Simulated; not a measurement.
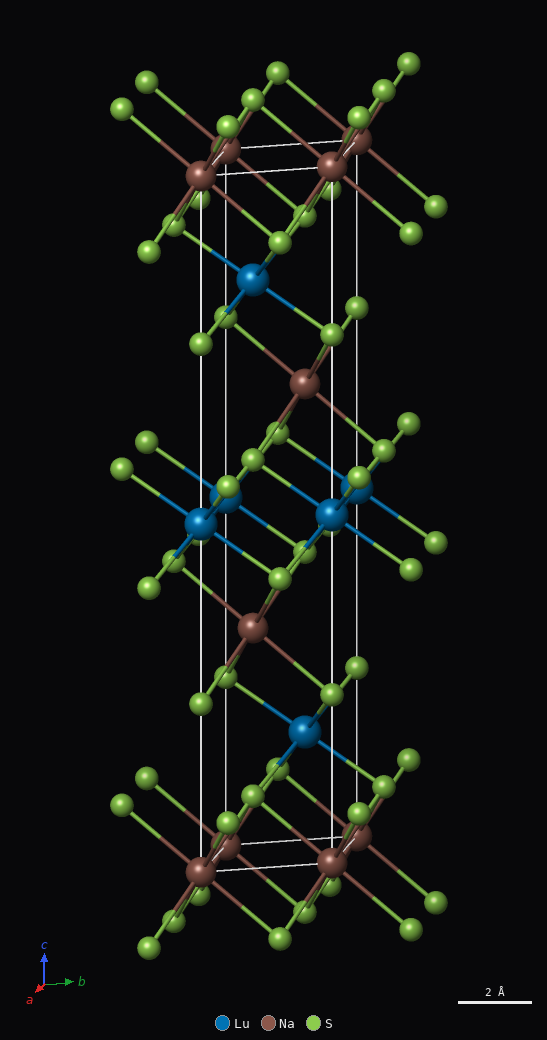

Drawn in the ball-and-stick manner and seen slightly off an axis. The wireframe shows the conventional unit cell. A few atoms beyond the faces are included. Cell: a = 3.85 Å, b = 3.85 Å, c = 19.64 Å, α = 90.00°, β = 90.00°, γ = 120.00°.

Where the cell comes from: a measured structure from the Crystallography Open Database, scaled to 96.8 % of the listed volume. No relaxation was applied. A calculation with the program used it as input.

> In words:

Chemical formula NaLuS2. It belongs to space group R-3m (No. 166) and has a rhombohedral (trigonal R) lattice. In terms of structure types, this is α-NaFeO₂ type. There are 12 atoms in the cell: 3 Na, 3 Lu, 6 S. The coordination shell of Lu holds six S in an octahedral arrangement at about 2.7 Å. The Na atoms are each bonded to six S in a distorted octahedral arrangement at about 2.9 Å. S is coordinated by three Lu and three Na in a distorted octahedral arrangement (about 2.7 Å to Lu, 2.9 Å to Na). With all bonds counted the structure is a three-dimensional framework. Leaving out the bonds to Na, what remains is LuS2 layers parallel to (001).

Computational set-up: unnamed code, DFT, PAW plane waves, r2SCAN, an energy cutoff of 500 eV, k-points about 0.24 Å⁻¹ apart, Fermi-Dirac smearing of 0.013 eV, no spin polarisation.

> Is the electronic structure metallic or gapped?

A semiconductor at this level, with a gap of 2.61 eV on the k-mesh.

> What net charge does each kind of atom have (Bader)?

Na +0.86 e; Lu +1.98 e; S -1.42 e.

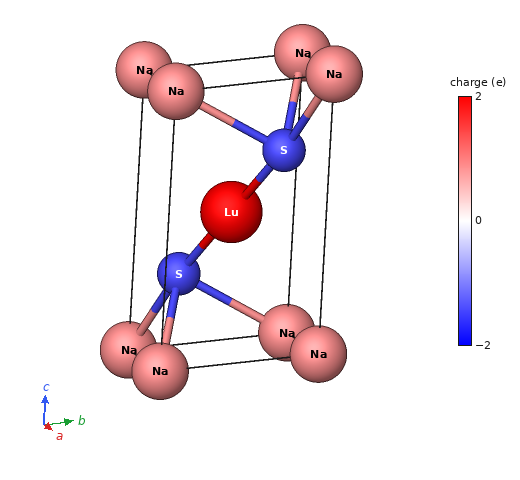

The atoms coloured by those charges. The run's cell of 4 atoms is drawn in a reduced setting, so axes and origin can differ from the first picture.

> Is the structure relaxed at this level of theory?

No. The largest force is 0.19 eV/Å, on S. The pressure is 2.0 GPa, so the cell would expand.

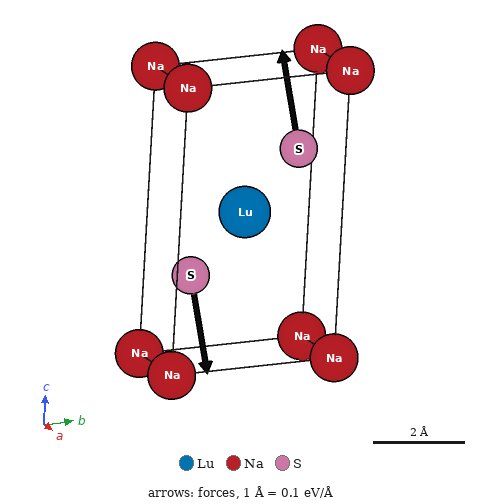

The forces as arrows. The run's cell of 4 atoms is drawn in a reduced setting, so axes and origin can differ from the first picture.

Cost: the run behind this (4 atoms in its input) took 69 s of wall time on one thread (processor not recorded). The program was a development build.
